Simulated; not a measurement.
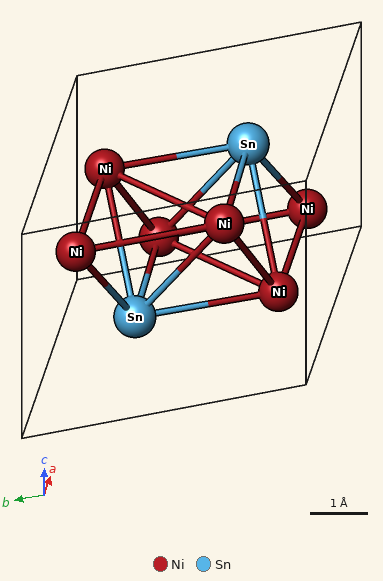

Normal modes of a crystal of Ni$_{3}$Sn, at the zone centre. The picture is a ball-and-stick view of the cell of the calculation, seen from a free direction.

Theory: DFT PBE, scalar-relativistic, plane waves, PAW. (plane-wave cutoff 420 eV; k-point mesh 12 × 12 × 10; occupations fermi dirac; smearing width 0.15 eV; no spin polarisation)

The frequencies depend somewhat on the k-mesh and the smearing.

Give the spectrum at this point.

The calculation's cell holds 8 atoms, so there are 21 optical modes, in 14 levels. The optical modes span 3E₂g + 2B₁g + A₂g + E₁g + 2E₁u + A₂u + B₁u + B₂u + E₂u + A₁g. No level is unstable.

```tsv
level	symmetry	frequency (cm⁻¹)	activity
1	E₂g	95	Raman-active
2	B₁g	117	silent
3	E₂g	123	Raman-active
4	A₂g	131	silent
5	E₁g	147	Raman-active
6	E₁u	151	infrared-active
7	A₂u	181	infrared-active
8	B₁u	189	silent
9	B₂u	203	silent
10	E₂u	209	silent
11	E₁u	217	infrared-active
12	A₁g	222	Raman-active
13	E₂g	246	Raman-active
14	B₁g	254	silent
```

In this calculation the crystal has no gap, so free carriers would screen its infrared response.

The displacement patterns (one member of each degenerate set), 6 of the levels:

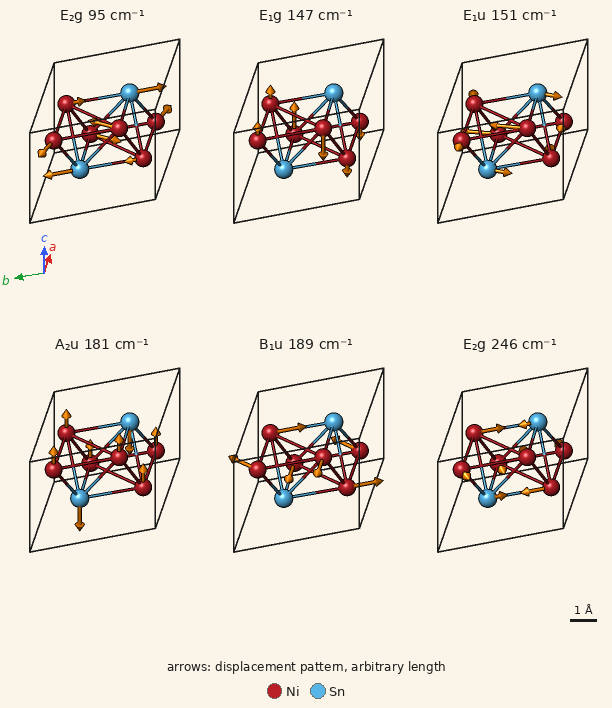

Timing: the PBE phonon run behind this needed 44 min (wall time) on 4 threads of AMD EPYC 9R45 (Zen 5), with a peak memory of 6.5 GiB. Launch command: `dft run input.yaml --threads 4 --pin off --max-ram 8192MiB --backend cpu --events-out ev --progress --plain --runs-dir out`. The host was shared, and the program was a development build.
